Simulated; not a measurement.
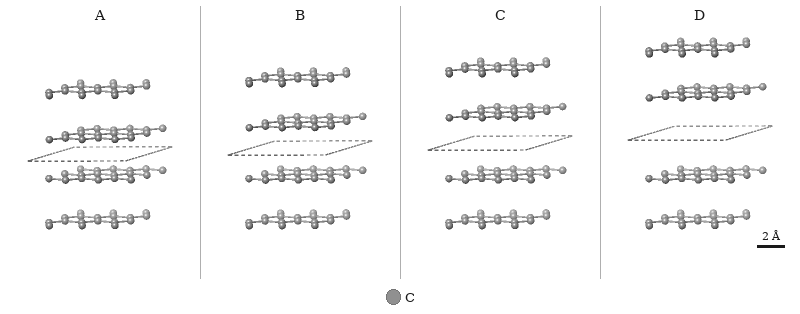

A scan of a crystal of C (C2/m) along one coordinate. Style: ball-and-stick. Shown: the layers on both sides of the dashed plane, from the side, nearly along that plane.

Computed with DFT LDA, scalar-relativistic, plane waves, PAW. (plane-wave cutoff 420 eV; k-point mesh 12 × 12 × 3; occupations gaussian; smearing width 0.05 eV; no spin polarisation). Energies (free energies at the smearing named) are counted from the relaxed crystal.

### Which coordinate changes from frame to frame?

The crystal is pulled apart rigidly along the normal of the (0 0 1) plane of the conventional cell, at a cut between a plane of C below and one of C above, 3.33 Å apart. In the frames the opening is −0.15 Å (A), 0.75 Å (B), 1.50 Å (C), 3.00 Å (D). One cut stands in each cell, which starts 10.0 Å high; nothing is relaxed, and the dashed outline marks the cut. Their energies are 0.008 J/m², 0.096 J/m², 0.150 J/m², 0.166 J/m².

Limits of the set-up: layers or molecules are held without a dispersion correction, so any spacing between them is unreliable.

Timing: 9 of the runs behind this (LDA single point; inputs of 6 atoms) took 7 to 12 s of wall time each (median 8 s), on 2 threads of Intel Xeon at 2.5 GHz (Skylake/Cascade Lake). The hosts were shared with other jobs. The program was a development build.
